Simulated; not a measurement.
System: AlPt.

Input

```
crystal:
  lattice:
    - [4.8786235528, 0.0, 0.0]
    - [0.0, 4.8786235528, 0.0]
    - [0.0, 0.0, 4.8786235528]
  atoms:
    - { symbol: Al, position: [0.8441319654, 0.8441319654, 0.8441319654] }
    - { symbol: Al, position: [0.6558680346, 0.1558680346, 0.3441319654] }
    - { symbol: Al, position: [0.3441319654, 0.6558680346, 0.1558680346] }
    - { symbol: Al, position: [0.1558680346, 0.3441319654, 0.6558680346] }
    - { symbol: Pt, position: [0.1549392469, 0.1549392469, 0.1549392469] }
    - { symbol: Pt, position: [0.3450607531, 0.8450607531, 0.6549392469] }
    - { symbol: Pt, position: [0.6549392469, 0.3450607531, 0.8450607531] }
    - { symbol: Pt, position: [0.8450607531, 0.6549392469, 0.3450607531] }
kpoints:
  mp_grid: { grid: [6, 6, 6] }
  band_path:
    path:
      - [0.0, 0.0, 0.0]
      - [0.0, 0.5, 0.0]
      - [0.5, 0.5, 0.0]
      - [0.5, 0.5, 0.5]
      - [0.5, 0.0, 0.0]
    npoints: 1
hamiltonian:
  xc: r2scan
scf:
  occupations: { method: fermi_dirac, width: 0.02 }
  n_extra_bands: 6
output:
  forces: true
  stress: true
  eigenvalues: true
  write_density: true
  write_potential: true
  elf: true
  volumetric_format: npy
```

Launched as:

```sh
dft run input.yaml --threads 4 --pin off --max-ram 9216MiB --backend cpu --events-out ev --progress --plain --runs-dir out
```

Below, planes, directions and counts refer to the conventional cell (a = 4.88 Å, b = 4.88 Å, c = 4.88 Å, α = 90.00°, β = 90.00°, γ = 90.00°).

Space group P2₁3; a structure from a database of computed crystals, not necessarily the ambient phase; started from the database structure prototype, which need not be the ambient phase.

Theory: DFT, r2SCAN, plane waves, PAW.

Question: What can the converged valence pseudo-density and electron localisation function tell about the bonding?

Answer: Al–Pt (2.60 Å): ρ is about 0.4 e/Å³ halfway; the ELF is about 0.45 at the midpoint.

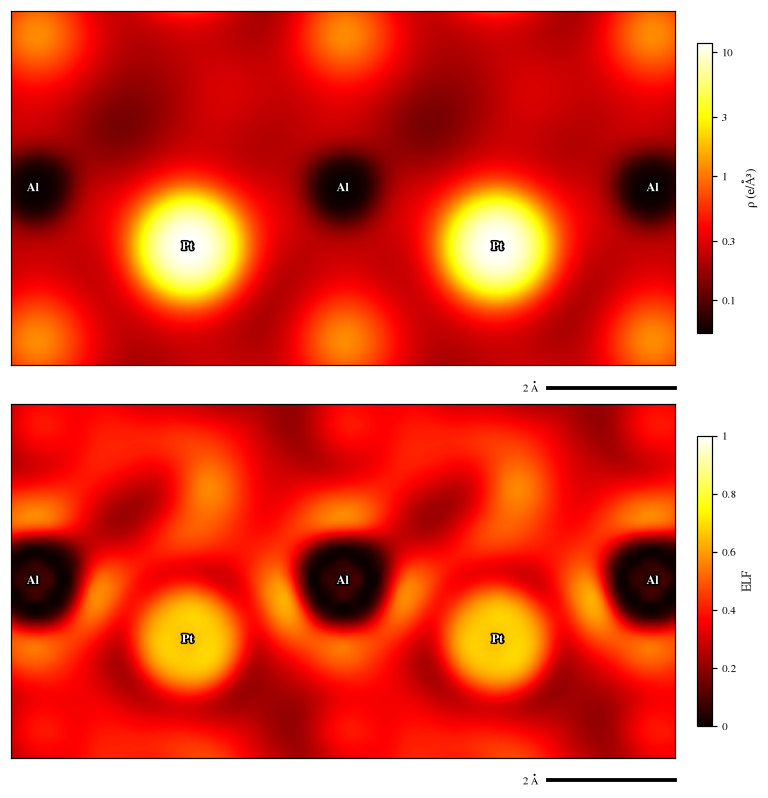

Computed valence pseudo-density and electron localisation function on the (010) plane of the conventional cell, in this order. Atoms just off the plane (Al, 0.9 Å away and Pt, 0.9 Å away) can leave unmarked features too.

Run time: the r2SCAN single point behind this (8 atoms in its input) needed 11 s (wall time) on 4 threads of Arm Neoverse V1, with a peak memory of 0.61 GiB. The host was shared, and the program was a development build.
